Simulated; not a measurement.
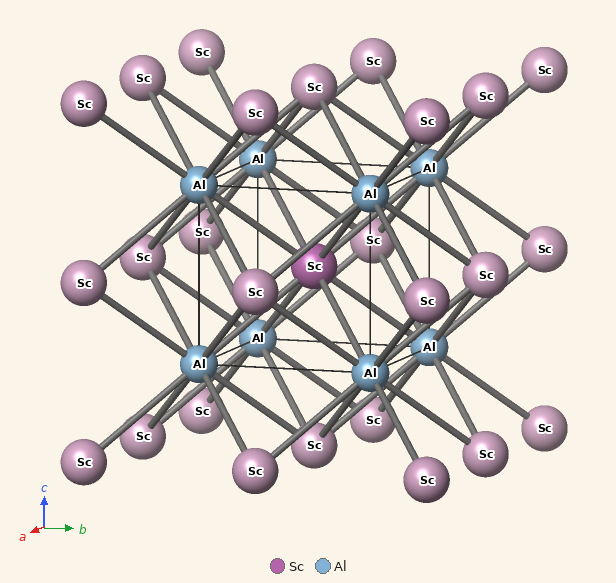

An orthographic ball-and-stick view of the structure, slightly off an axis. The parallelepiped is the conventional unit cell. Periodic images bonded to atoms of the box are shown as well, in fainter colours.

ScAl, caesium chloride (CsCl, B2) type, space group Pm-3m (No. 221), a = 3.379 Å, b = 3.379 Å, c = 3.379 Å, α = 90.00°, β = 90.00°, γ = 90.00°. Its origin is a structure listed in the Materials Project. Earlier steps of the study may have refined or changed the cell and positions. It went into a calculation with the program.

This one geometry was computed with an electronic-structure code (DFT, plane waves, PAW) at three levels of theory: PBE, r2SCAN and LDA.

### Which level gives the highest pressure at this volume, and what does that say about its equilibrium volume?

Highest: PBE (0.0 GPa), which points to the largest equilibrium volume. Lowest, with the smallest volume: LDA (-4.9 GPa). Levels within 0.5 GPa of each other can't be told apart.

### How does the band gap change with the level of theory?

All levels give a metal.

### Collect the results in a table.

| level | cutoff (eV) | k-mesh of the run's cell | gap (eV) | pressure (GPa) |
| --- | --- | --- | --- | --- |
| PBE | 420 | 12×12×12 | metal | 0.0 |
| r2SCAN | 500 | 12×12×12 | metal | -0.7 |
| LDA | 420 | 12×12×12 | metal | -4.9 |

Gaps are taken on the k-mesh or band path of each run.

Wall-clock times with 2 atoms in the input: LDA single point, 12 s on one thread of Intel Xeon Platinum 8488C (Sapphire Rapids); r2SCAN single point, 16 s on one thread of Intel Xeon Platinum 8488C (Sapphire Rapids); PBE single point, 19 s on one thread of Intel Xeon Platinum 8259CL (Skylake/Cascade Lake). The times give a sense of scale, and aren't a controlled comparison. The hosts were shared, so the times are rough. The program was a development build.
